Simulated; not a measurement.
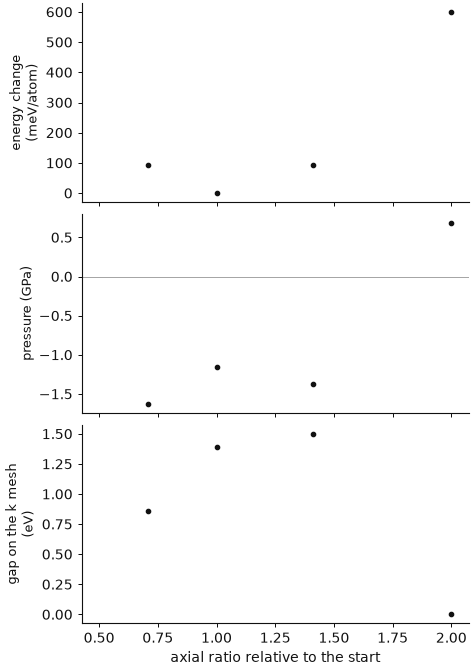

The figure shows the energy change, pressure and gap on the k mesh against relative axial ratio for CsPbBr₃, space group Pm-3m (No. 221).

Structure:
```yaml
crystal:
  lattice:
    - [5.87000, 0.00000, 0.00000]
    - [0.00000, 5.87000, 0.00000]
    - [0.00000, 0.00000, 5.87000]
  atoms:
    - { symbol: Cs, position: [0.00000, 0.00000, 0.00000] }
    - { symbol: Pb, position: [0.50000, 0.50000, 0.50000] }
    - { symbol: Br, position: [0.00000, 0.50000, 0.50000] }
    - { symbol: Br, position: [0.50000, 0.00000, 0.50000] }
    - { symbol: Br, position: [0.50000, 0.50000, 0.00000] }
```

Method: deformation of a crystal at fixed volume, lengths along the axis scaled against those across it, fractional coordinates fixed, by plane-wave density functional theory with PAW datasets, free energies less that of the undisturbed cell, pressure positive in compression; scalar-relativistic. Level: LDA, no spin polarisation.

wave cutoff 420 eV; k mesh 6×6×6; occupations Gaussian; smearing width 0.05 eV; k shift (0, 0, 0) (mesh steps); start as given; path trigonal; axis direction (0.5774, 0.5774, 0.5774) (Cartesian unit vector).

The point at relative axial ratio 0.50 is left out of the plot. What does the calculation give there?

```
axial ratio relative to the start  energy change (meV/atom)  pressure (GPa)  gap on the k mesh (eV)
                             0.50                       488          -1.976                   0.055
```

Caveats: gap closes along the scan on a mesh chosen for the insulator; reference crystal is not relaxed.

Run times: 5 of the runs behind this (LDA single point; inputs of 5 atoms) needed 5.7 to 9.9 s of wall time each (median 8.8 s), on one thread (processor not recorded). The program was a development build.
